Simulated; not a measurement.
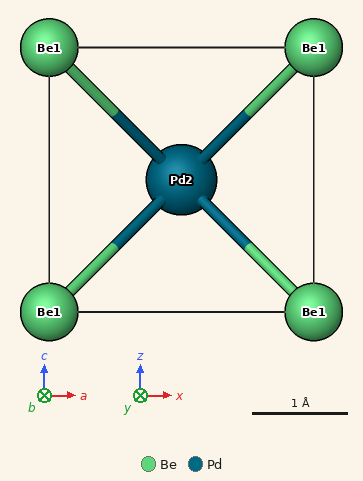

A scan of crystalline BePd (Pm-3m): the ratio of the cell's length along z to its lengths across, counted as 1 for the reference, is changed at fixed volume (a tetragonal or Bain path), with the atoms kept at their fractional coordinates. x, y and z are the Cartesian axes of the input. The picture shows the reference cell. The picture is a ball-and-stick view of the cell of the calculation, seen along the b axis.

Computed with an electronic-structure code, DFT r2SCAN, scalar-relativistic, plane waves, PAW. Settings: plane-wave cutoff 500 eV; k-point mesh 18 × 18 × 18; occupations gaussian; smearing width 0.15 eV; no spin polarisation. Energies (free energies at the smearing named) are counted from the cell as listed in its source, which wasn't relaxed.

The input:
```yaml
crystal:
  lattice:
    - [2.813, 0.0, 0.0]
    - [0.0, 2.813, 0.0]
    - [0.0, 0.0, 2.813]
  atoms:
    - { symbol: Be, position: [0.0, 0.0, 0.0] }
    - { symbol: Pd, position: [0.5, 0.5, 0.5] }
basis:
  ecutwfc: 500
kpoints:
  mp_grid: { grid: [18, 18, 18] }
hamiltonian:
  xc: r2scan
scf:
  occupations: { method: gaussian, width: 0.15 }
output:
  forces: true
  stress: true
  eigenvalues: true
```

Question: What energies does the calculation give (the relative ratio: 0.707, 0.850, 1.000, 1.200, 1.414)?

Answer:
| axial ratio over its reference value | energy change (meV/atom) |
| --- | --- |
| 0.707 | 842 |
| 0.850 | 129 |
| 1.000 | 0 |
| 1.200 | 63 |
| 1.414 | 303 |

The lowest computed point lies at the relative ratio 1.00 (0 meV/atom). The distortion takes the space group from Pm-3m to P4/mmm. At the relative ratio 1.414 the cell of the drawing goes a 2.813 → 2.506 Å, b 2.813 → 2.506 Å, c 2.813 → 3.544 Å.

The computed profile:

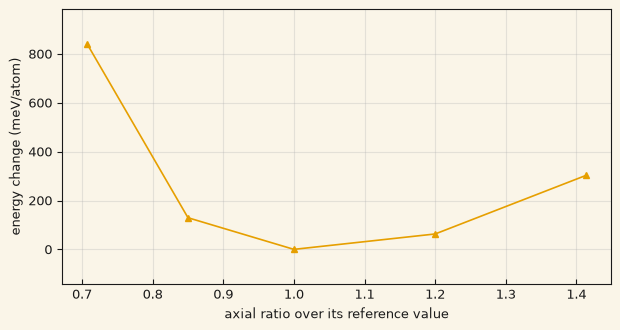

Run times: 5 of the runs behind this (r2SCAN single point; inputs of 2 atoms) took 10 to 26 s of wall time each (median 21 s), on one thread of Arm Neoverse V1 or Arm Neoverse V2. Launch command: `dft run input.yaml --threads 1 --pin off --max-ram 2560MiB --backend cpu --events-out ev --progress --plain --runs-dir out`. The hosts were shared, so the times are rough. The program was a development build.
